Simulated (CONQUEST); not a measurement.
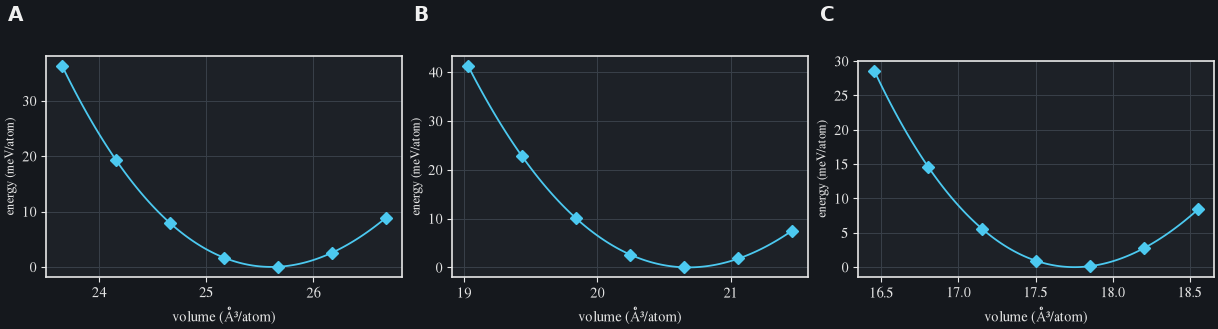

Each panel shows the energy against volume for one of these solids: Ag₂O, Pn-3m (No. 224); AlP, F-43m (No. 216); InP, F-43m (No. 216).

Method: DFT in numerical atomic orbitals with pseudopotentials, no spin polarisation; energies at scaled volumes of the given cell, shape and fractions fixed, counted from the fit's minimum, third-order Birch-Murnaghan fit (CONQUEST 1.3). Level: PBEsol.

> Match the panels to the solids.

A is InP (energy from 0.03 meV/atom to 36.29 meV/atom, V0 25.61 Å³/atom, B0 68.4 GPa); B is AlP (energy from 0.03 meV/atom to 41.24 meV/atom, V0 20.68 Å³/atom, B0 87.6 GPa); C is Ag₂O (energy from 0.23 meV/atom to 28.61 meV/atom, V0 17.75 Å³/atom, B0 82 GPa).

Time and hardware: 3 timed runs behind this (PBEsol equation of state) took 5.3 to 14 min of wall time each, on one thread of various AMD EPYC and Intel Xeon processors. The hosts were shared with other jobs, which can slow a run.
